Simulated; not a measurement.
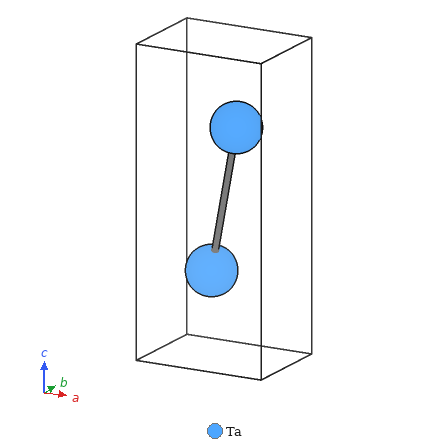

System: Ta, space group P6_3/mmc (No. 194). The picture shows the cell.

Starting cell:
```yaml
crystal:
  lattice:
    - [2.88799, 0.00000, 0.00000]
    - [-1.44399, 2.50107, 0.00000]
    - [0.00000, 0.00000, 5.11811]
  atoms:
    - { symbol: Ta, position: [0.66667, 0.33333, 0.75000] }
    - { symbol: Ta, position: [0.33333, 0.66667, 0.25000] }
```

Computed with an electronic-structure code: homogeneous strain of a crystal along one Voigt pattern with engineering shear, fractional coordinates fixed, by plane-wave density functional theory with PAW datasets, free energies less that of the undisturbed cell; scalar-relativistic. Level: r2SCAN, no spin polarisation.

- wave cutoff: 500 eV
- k mesh: 24×24×12
- occupations: Gaussian
- smearing width: 0.15 eV
- k shift: (0, 0, 0) (mesh steps)
- start: relaxed
- strain pattern: (1, 1, 0, 0, 0, 0) (xx yy zz yz xz xy with engineering shear)

Predict the energy change and tensile stress summed over the strain pattern against strain. The strain takes the values −0.100, −0.050, 0.000, 0.025, 0.075.

The energy rises on both sides of the starting structure, which is therefore a minimum along this path. The energy change is 727 meV/atom at strain −0.100 and 257 meV/atom at 0.075; the lowest computed point is at strain 0.000 (0 meV/atom). The tensile stress summed over the strain pattern rises from −160 GPa at strain −0.100 to 50 GPa at 0.075, and changes sign near 0.000.

| strain | energy change (meV/atom) | tensile stress summed over the strain pattern (GPa) |
| --- | --- | --- |
| −0.100 | 727 | −160 |
| −0.050 | 160 | −62 |
| 0.000 | 0 | 0 |
| 0.025 | 32 | 21 |
| 0.075 | 257 | 50 |

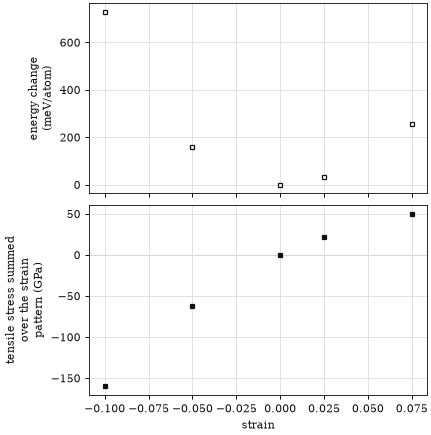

Run times: 5 of the runs behind this (r2SCAN single point; inputs of 2 atoms) took 40 to 63 s of wall time each (median 45 s), on one thread of Intel Xeon at 2.5 GHz (Skylake/Cascade Lake). Launch command: `dft run input.yaml --threads 1 --pin off --max-ram 2560MiB --backend cpu --events-out ev --progress --plain --runs-dir out`. The hosts were shared, so the times are rough. The program was a development build.
